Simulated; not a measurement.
## A series of single points on Nb₂O₅

System: Nb₂O₅ (C2/m, 7 atoms in the cell).
Method: DFT PBEsol, scalar-relativistic, plane waves, PAW, no spin polarisation.

The 6 runs differ only in the geometry, by a shift of atoms along one path in a fixed cell. The shift s is measured from run 4: Nb2 moves along the Cartesian direction (−0.03, 0.00, 1.00), and Nb1, O3, O4, O6 and O7 with it in fixed proportion. The structure derives from a Materials Project entry.

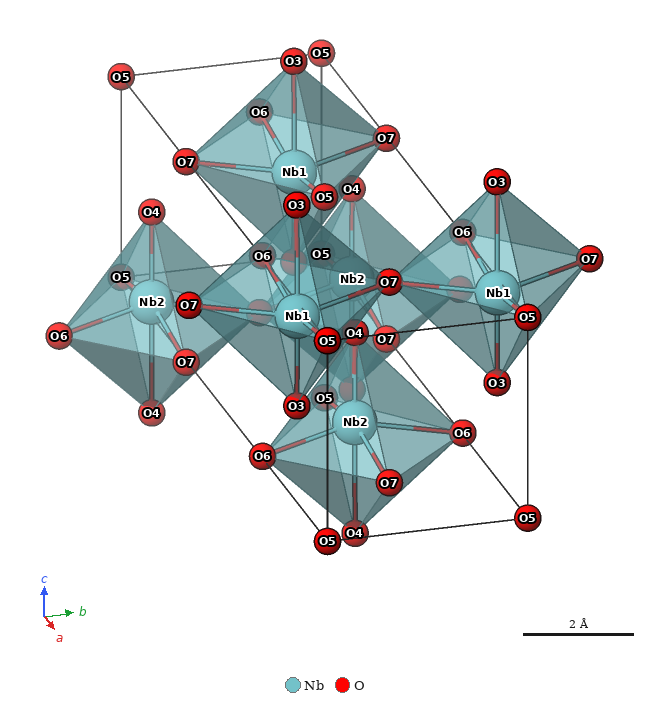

Figure 1. The structure of run 4 (polyhedral view of the cell 2 times as large as that of the calculation, set on its symmetry axes, seen at an oblique angle; polyhedra are completed across the faces of the cell; atoms are numbered from 1 in the order of the input).

### Input of run 4
```yaml
crystal:
  lattice:
    - [6.4340885832, -1.9102044668, 0.0101819151]
    - [6.4340885832, 1.9102044668, 0.0101819151]
    - [-0.0519054311, 0.0, 3.9579914089]
  atoms:
    - { symbol: Nb, position: [0.8534229284, 0.8534229284, 0.9300461406] }
    - { symbol: Nb, position: [0.1465770716, 0.1465770716, 0.0699538594] }
    - { symbol: O, position: [0.8516252582, 0.8516252582, 0.4803078396] }
    - { symbol: O, position: [0.1483747418, 0.1483747418, 0.5196921604] }
    - { symbol: O, position: [0.0, 0.0, 0.0] }
    - { symbol: O, position: [0.6851713306, 0.6851713306, 0.0093520202] }
    - { symbol: O, position: [0.3148286694, 0.3148286694, 0.9906479798] }
basis:
  ecutwfc: 420
kpoints:
  mp_grid: { grid: [8, 8, 8] }
hamiltonian:
  xc: pbesol
scf:
  occupations: { method: gaussian, width: 0.05 }
output:
  forces: true
  stress: true
  eigenvalues: true
```

Command:
```bash
dft run input.yaml --threads 2 --pin off --max-ram 5120MiB --backend cpu --events-out ev --progress --plain --runs-dir out
```

Run 3 differs from it as follows:
```diff
-    - { symbol: Nb, position: [0.8534229284, 0.8534229284, 0.9300461406] }
-    - { symbol: Nb, position: [0.1465770716, 0.1465770716, 0.0699538594] }
-    - { symbol: O, position: [0.8516252582, 0.8516252582, 0.4803078396] }
-    - { symbol: O, position: [0.1483747418, 0.1483747418, 0.5196921604] }
+    - { symbol: Nb, position: [0.8533330326, 0.8533330326, 0.9451978546] }
+    - { symbol: Nb, position: [0.1466669674, 0.1466669674, 0.0548021454] }
+    - { symbol: O, position: [0.8506594954, 0.8506594954, 0.4931870048] }
+    - { symbol: O, position: [0.1493405046, 0.1493405046, 0.5068129952] }
-    - { symbol: O, position: [0.6851713306, 0.6851713306, 0.0093520202] }
-    - { symbol: O, position: [0.3148286694, 0.3148286694, 0.9906479798] }
+    - { symbol: O, position: [0.684518987, 0.684518987, -0.0018370848] }
+    - { symbol: O, position: [0.315481013, 0.315481013, 1.0018370848] }
```

### Results, with one run withheld

| run | shift s of Nb2 (Å) | free energy per atom, from the lowest run given (meV) | pressure (GPa) | gap on the mesh (eV) | force along the path (eV/Å) |
| --- | --- | --- | --- | --- | --- |
| 1 | −0.1500 | 10.20 | 0.32 | 2.12 | 1.221 |
| 2 | −0.1200 | 5.54 | 0.31 | 2.14 | 0.948 |
| 3 | −0.0600 | ? | ? | ? | ? |
| 4 | 0.0000 | 0.00 | −0.20 | 2.18 | −0.371 |
| 5 | 0.0600 | 6.67 | −0.69 | 2.19 | −1.207 |
| 6 | 0.0750 | 9.50 | −0.83 | 2.18 | −1.437 |

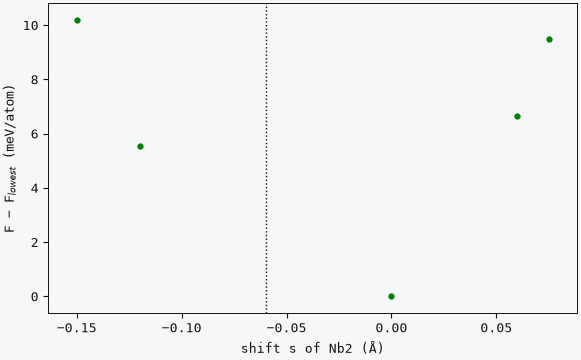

Figure 2. Free energy per atom of the runs given; the dotted line marks run 3.

Estimate the energy of run 3 from the others.

A cubic polynomial in the coordinate, fitted to the 5 runs given, misses them by at most 0.01 meV per atom. With x = s + 0.0270, it reads F = −0.79991 + 5.7039 x + 860.83 x² + 711.33 x³ (meV per atom). At run 3 it gives −0.08 meV per atom, and the run itself gives −0.04. The slope of the fit gives a force −dF/ds of 0.342 eV/Å along the path (summed over the atoms that move), and the printed forces give 0.341 eV/Å. The fit has its minimum at s = −0.0303 Å. The gap on the mesh lies between 2.12 eV (run 1) and 2.19 eV (run 5); run 3 has 2.16 eV. These are gaps of this functional on this mesh, which can miss the band edges; they aren't the measured gap.

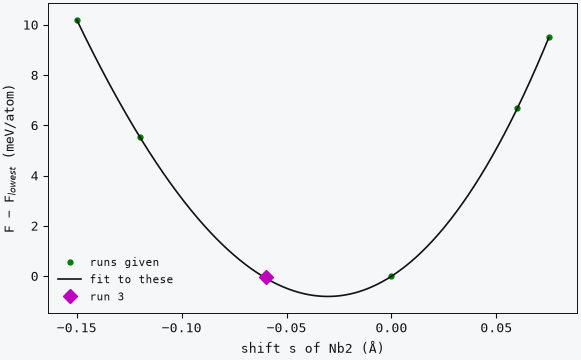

Figure 3. The fit and the withheld run.

### Output, shortened to warnings, some set-up lines, iterations and results (run 3)
```
Basis set: ecut = 420 eV, 1913 PW (Γ), exchange–correlation on 90×90×54 points (8 copies of the dense FFT grid, shifted against one another)
Symmetry: 4 space group operations
k-points: 150 of 512
Initial density: superposition of atomic densities (neutral atoms: chi_scale 0, normalization atom), corrected by the library's trained network
[...]
SCF iter   1: F=—  HF=-11801.268715 eV  |F-HF|=—  |Δ(HF+E_count)|=         —  Δρ=1.80e-2  dr2=2.74e-1  ethr=1.77e-3  ⟨swp⟩=6.2  Hψ=21805  notcnv=0  defer=2
SCF iter   2: F=—  HF=-11801.219331 eV  |F-HF|=—  |Δ(HF+E_count)|=   4.94e-2  Δρ=6.63e-3  dr2=3.97e-2  ethr=4.90e-4  ⟨swp⟩=2.0  Hψ=9604  notcnv=0  defer=186
SCF iter   3: F=—  HF=-11801.212258 eV  |F-HF|=—  |Δ(HF+E_count)|=   7.07e-3  Δρ=1.80e-3  dr2=2.39e-3  ethr=7.09e-5  ⟨swp⟩=2.0  Hψ=8273  notcnv=0  defer=36
SCF iter   4: F=—  HF=-11801.212416 eV  |F-HF|=—  |Δ(HF+E_count)|=   1.58e-4  Δρ=8.64e-4  dr2=6.34e-4  ethr=4.26e-6  ⟨swp⟩=2.0  Hψ=8935  notcnv=0  defer=36
SCF iter   5: F=—  HF=-11801.212355 eV  |F-HF|=—  |Δ(HF+E_count)|=   6.02e-5  Δρ=2.39e-4  dr2=4.77e-5  ethr=1.13e-6  ⟨swp⟩=2.0  Hψ=7881  notcnv=0  defer=36
SCF iter   6: F=—  HF=-11801.212272 eV  |F-HF|=—  |Δ(HF+E_count)|=   8.38e-5  Δρ=9.87e-5  dr2=1.11e-5  ethr=8.52e-8  ⟨swp⟩=2.1  Hψ=7731  notcnv=0  defer=36
SCF iter   7: F=—  HF=-11801.212272 eV  |F-HF|=—  |Δ(HF+E_count)|=   1.90e-7  Δρ=4.56e-5  dr2=2.76e-6  ethr=1.98e-8  ⟨swp⟩=2.0  Hψ=7626  notcnv=0  defer=36
SCF iter   8: F=—  HF=-11801.212273 eV  |F-HF|=—  |Δ(HF+E_count)|=   7.32e-7  Δρ=2.12e-5  dr2=5.04e-7  ethr=4.93e-9  ⟨swp⟩=2.0  Hψ=7637  notcnv=0  defer=36
SCF iter   9: F=-11801.212273 eV  HF=-11801.212273 eV  |F-HF|=7.91e-8  |Δ(HF+E_count)|=   3.12e-7  Δρ=6.10e-6  dr2=5.20e-8  ethr=1.79e-10  ⟨swp⟩=5.9  Hψ=18055  notcnv=0
SCF 1 converged in 9 iterations: F = -11801.212273 eV  dr2 = 5.20e-8
SCF converged after 9 iterations
Free energy (F): -11801.212273 eV
Harris-Foulkes:  -11801.212273 eV  (|F-HF|=7.91e-8)
Internal energy: -11801.212273 eV  (E = F + TS)
E sigma→0 (E₀):  -11801.212273 eV
Fermi energy:    7.450160 eV
--- Per-component energies (eV) ---
  E_band       = -481.120042
  E_kinetic    = 1659.927606
  E_local      = -4722.515380  (includes V_loc(G=0)·N_el)
  E_nonlocal   = 474.297604
  E_hartree    = 1694.426016
  E_xc         = -711.170076
  E_vxc        = -889.426135  (∫ρ·V_xc dr)
  E_paw        = -6794.094813  (= ΣΔE_a)
  E_vpaw       = -392.271498  (= ΣTr[D̂ρ^β])
  E_aug_tail   = 0.012218  (compensation charges beyond the density's cutoff)
  E_ewald      = -3402.649305
  E_core_change = 0.553857  (= ΣΔE_core)
  E_smearing   = -0.000000  (= −TS)
  E_closure    = 0.000000  (closes the sum)
  Σ components = -11801.212273   (vs F -11801.212273, Δ=0.00e0)
--- Forces (eV/Å), atoms counted from 1 ---
  atom   1  Nb     0.00890099    -0.00000000    -0.13390839
  atom   2  Nb    -0.00890099     0.00000000     0.13390839
  atom   3  O      0.00587193    -0.00000000    -0.02432794
  atom   4  O     -0.00587193     0.00000000     0.02432794
  atom   5  O     -0.00000000     0.00000000    -0.00000000
  atom   6  O      0.00386615     0.00000000     0.01873823
  atom   7  O     -0.00386615    -0.00000000    -0.01873823
  max |Σ_I F_I| component: 8.67e-19 eV/Å
--- Stress (GPa, compression-positive) ---
        0.862088       0.000000       0.033479
        0.000000       0.434088      -0.000000
        0.033479      -0.000000      -0.864420
  P = ⅓ Tr σ = 0.1439 GPa (1.439 kbar)
```

Timing: 6 timed runs behind this (PBEsol single point; inputs of 7 atoms) took 14 to 18 s of wall time each (median 16 s), on 2 threads of Intel Xeon at 2.7 GHz. The hosts were shared with other jobs. The program was a development build.
